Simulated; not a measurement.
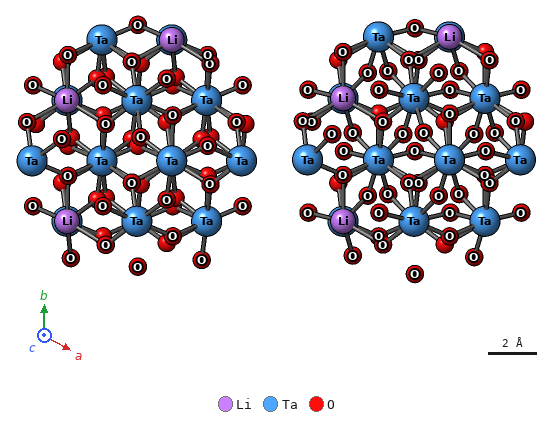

Two geometries of a crystal of LiTa2O6 (set up in R3), drawn at one scale. One is the start of a relaxation, the other its converged end. The picture is a ball-and-stick view of the atoms within 5.8 Å of the atom that moves most (axes of the conventional cell (3 times the calculation's cell)), seen along the c axis. Lengths and directions refer to the drawn axes.

Level of theory: DFT r2SCAN, scalar-relativistic, plane waves, PAW. (plane-wave cutoff 500 eV; k-point mesh 6 × 6 × 6; occupations gaussian; smearing width 0.1 eV; no spin polarisation; cell and atoms relaxed; force threshold 0.025 eV/Å; at most 70 steps)

> Which geometry has the lower energy?

The right one is the relaxed one. Case: 1 of 2 Li taken out, relaxed. The energy falls by 0.312 eV per cell of the calculation in 7 accepted moves (10 points after the start). The largest force component goes from 0.69 to 0.0052 eV/Å. The pressure goes from −1.75 to 0.00 GPa. The line search rejected the trial steps at points 3, 6 of the run, counted from 0. The SCF was repeated once at an unchanged geometry on a basis and grid sized afresh for the cell, which shifted the energy by 1.8 meV per cell of the calculation at most. The largest moves relative to the cell, 0.28 Å, are those of O atoms. By element the largest moves are O 0.28 Å, Ta 0.14 Å, Li 0.01 Å. The volume changes by +4.0 %, with a = b 5.137 → 5.223 Å (+1.7 %), c 13.799 → 13.881 Å (+0.6 %). Some distances before and after: O–Ta 2.071 → 2.007 Å, O–Ta 1.912 → 1.940 Å, Li–O 2.036 → 2.056 Å, Li–O 2.277 → 2.262 Å. Bond angles that change, for instance: Ta–O–Ta 140.8° → 157.6°, O–Ta–O 89.0° → 96.8°, O–Ta–O 82.3° → 89.7°. The space group stays R3 (No. 146).

Limits of the set-up: an odd number of electrons was run without spin polarisation, which fails if the electron would localise.

The r2SCAN cell relaxation behind this (9 atoms in its input) took 4.4 min (wall time) on 2 threads of Arm Neoverse V1, with a peak memory of 0.81 GiB. Command: `dft run input.yaml --threads 2 --pin off --max-ram 5120MiB --backend cpu --events-out ev --progress --plain --runs-dir out`. The host was shared, so the time is rough. The program was a development build.
